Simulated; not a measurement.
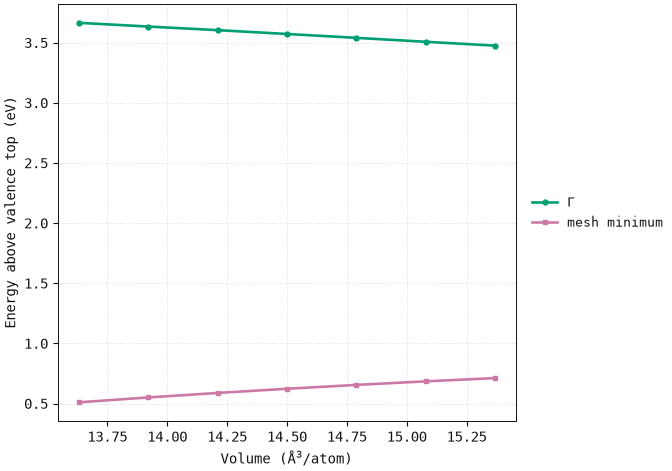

Lowest conduction level at Γ, counted from the valence-band top at Γ, and the lowest one over the whole k mesh (the mesh minimum, which lies off that point).

System: rocksalt YN, space group Fm-3m, 2 atoms in the primitive cell. The cell is scaled uniformly. Level of theory: r2SCAN, all-electron LAPW, no spin polarisation, no spin-orbit coupling, 9×9×9 k mesh, Fermi-Dirac smearing of 0.05 eV.

### How does each level move from 13.63 Å³/atom to 15.37 Å³/atom?

Γ falls by 0.18 eV and the mesh minimum rises by 0.20 eV.

### What are the deformation potentials dE/d ln V?

Straight lines against ln V have slopes of −1.6 eV at Γ and +1.7 eV at the mesh minimum.

The values:
```csv
volume,Γ (eV),mesh minimum (eV),pressure (GPa)
13.63 Å³/atom,3.67,0.51,14.5
13.92 Å³/atom,3.63,0.55,9.9
14.21 Å³/atom,3.60,0.59,5.8
14.50 Å³/atom,3.57,0.62,2.0
14.79 Å³/atom,3.54,0.65,−1.4
15.08 Å³/atom,3.51,0.68,−4.4
15.37 Å³/atom,3.48,0.71,−7.2
```

LDA, GGA and most meta-GGA functionals understate gaps.

Wall times with 2 atoms in the input: r2SCAN single point (6 runs), 8.9 to 9.9 s each; r2SCAN band structure, 13 s. They ran on one thread of AMD EPYC 7R43 (Zen 3). Each time covers all that its run computed. The hosts were shared, so the times are rough. The program was a development build.
